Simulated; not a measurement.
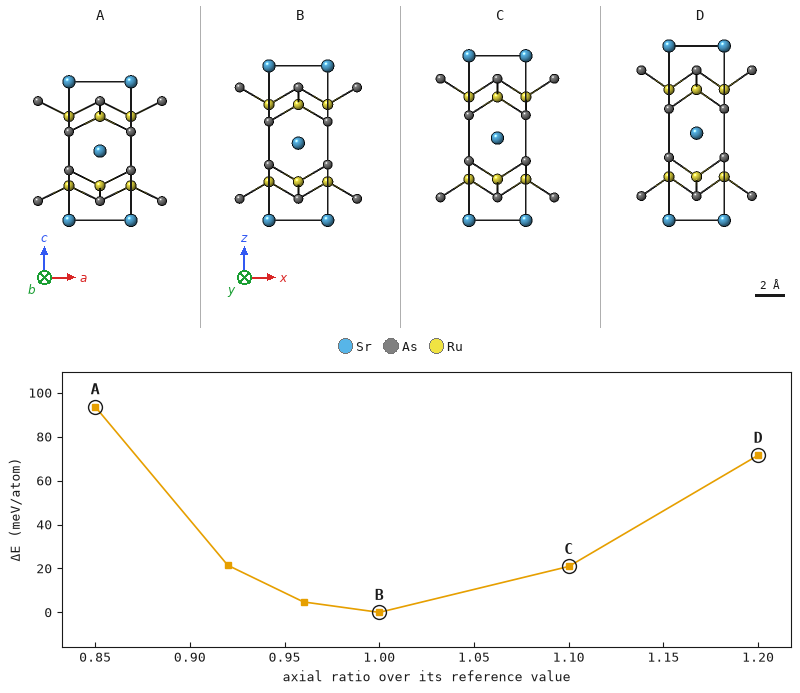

A scan of crystalline SrAs₂Ru₂ (I4/mmm): the ratio of the cell's length along z to its lengths across, counted as 1 for the reference, is changed at fixed volume (a c/a path), with the atoms kept at their fractional coordinates. x, y and z are the Cartesian axes of the input. The lettered frames are marked on the plot. The picture is a ball-and-stick view of the conventional cell (2 times the calculation's cell), repeated 1 × 1 × 1 with one cell outlined, seen along the b axis. Lengths and directions refer to the drawn axes.

Computed with DFT PBEsol, scalar-relativistic, plane waves, PAW. Set-up: plane-wave cutoff 420 eV; k-point mesh 18 × 18 × 18; occupations gaussian; smearing width 0.15 eV; no spin polarisation. Energies (free energies at the smearing named) are counted from the relaxed crystal.

### Describe the profile.

Of the computed points the lowest is at the relative ratio 1.00, 0.0 meV/atom. The distortion keeps the space group I4/mmm. At the relative ratio 1.20 the cell of the drawing goes a 4.166 → 3.921 Å, b 4.166 → 3.921 Å, c 10.956 → 12.372 Å.

Time and hardware: 6 of the runs behind this (PBEsol single point; inputs of 5 atoms) took 53 to 75 s of wall time each (median 60 s), on one thread of Intel Xeon 6975P-C (Granite Rapids). The hosts were shared with other jobs. The program was a development build.
